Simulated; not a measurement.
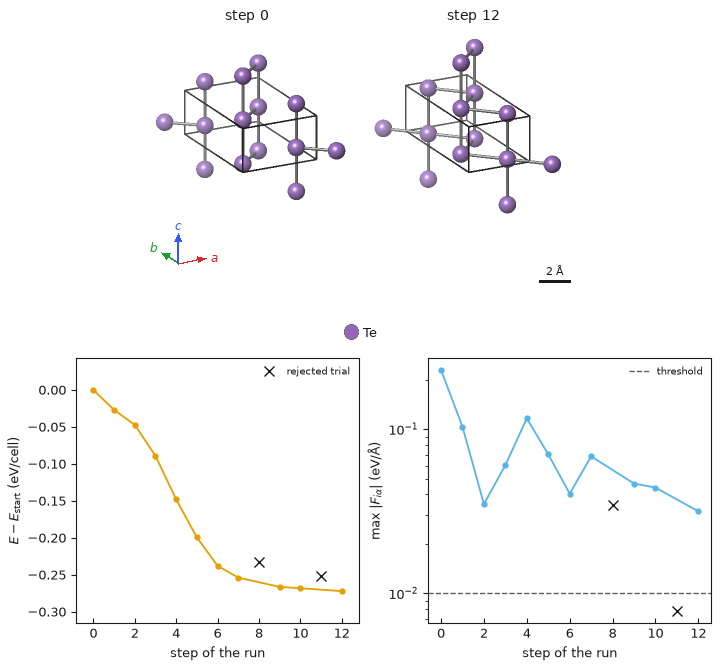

First and last geometry of a relaxation of solid Te (built on the database_18 type), with the history of the run. The picture is a ball-and-stick view of the cell of the calculation, seen from a free direction.

Case: structure listed in a database for this formula (P2_12_12, No. 18).

Computed with an electronic-structure code, DFT PBE, scalar-relativistic, plane waves, PAW.

Input file:
```yaml
crystal:
  lattice:
    - [5.4710358333, 0.0, 0.0]
    - [0.0, 8.36933982, 0.0]
    - [0.0, 0.0, 3.0803180595]
  atoms:
    - { symbol: Te, position: [0.81076475, 0.10692693, 0.23611676] }
    - { symbol: Te, position: [0.68923525, 0.60692693, 0.76388324] }
    - { symbol: Te, position: [0.18923525, 0.89307307, 0.23611676] }
    - { symbol: Te, position: [0.31076475, 0.39307307, 0.76388324] }
basis:
  ecutwfc: 420
kpoints:
  mp_grid: { grid: [8, 6, 16] }
hamiltonian:
  xc: pbe
scf:
  occupations: { method: gaussian, width: 0.1 }
output:
  forces: true
  stress: true
  eigenvalues: true
relax:
  adjacent_minimum: "off"
  f_tol: 0.01
  max_steps: 80
  cell: { stress_tol: 0.05 }
```

Launched with:
```bash
dft run input.yaml --threads 1 --pin off --max-ram 2560MiB --backend cpu --events-out ev --progress --plain --runs-dir out
```

**Did the run converge, and what did it change?**

The run was cut off at its time limit before it had confirmed the relaxation, so the last structure need not be the relaxed one. Over 10 accepted moves (12 points after the start) the energy falls by 0.272 eV per cell of the calculation. Largest force component: 0.23 eV/Å at the start, 0.032 eV/Å at the end. The pressure goes from 0.87 to −0.20 GPa. The line search rejected the trial steps at points 8, 11 of the run, counted from 0. The largest moves relative to the cell, 0.81 Å, are those of Te1, Te2, Te3 and Te4. Te3 goes roughly along [1 0 −3]. The drawn cell changes as follows: a 5.471 → 4.536 Å (−17.1 %), b 8.369 → 9.079 Å (+8.5 %), c 3.080 → 3.200 Å (+3.9 %); the volume changes by −6.6 %. Some distances before and after: Te1–Te4 3.916 → 3.217 Å, Te1–Te3 3.843 → 3.268 Å, Te1–Te3 (another image) 2.737 → 3.134 Å, Te1–Te1 3.080 → 3.200 Å. New bonds form: Te1–Te4 (3.92 → 3.22 Å), Te2–Te3 (3.92 → 3.22 Å). The space group (tolerance 0.01 Å) goes from P2_12_12 (No. 18) to Pbam (No. 55).

Cost: the PBE cell relaxation behind this (4 atoms in its input) was stopped at its time limit after 22 min of wall time on one thread of Arm Neoverse V2. The host was shared, so the time is rough. The program was a development build.
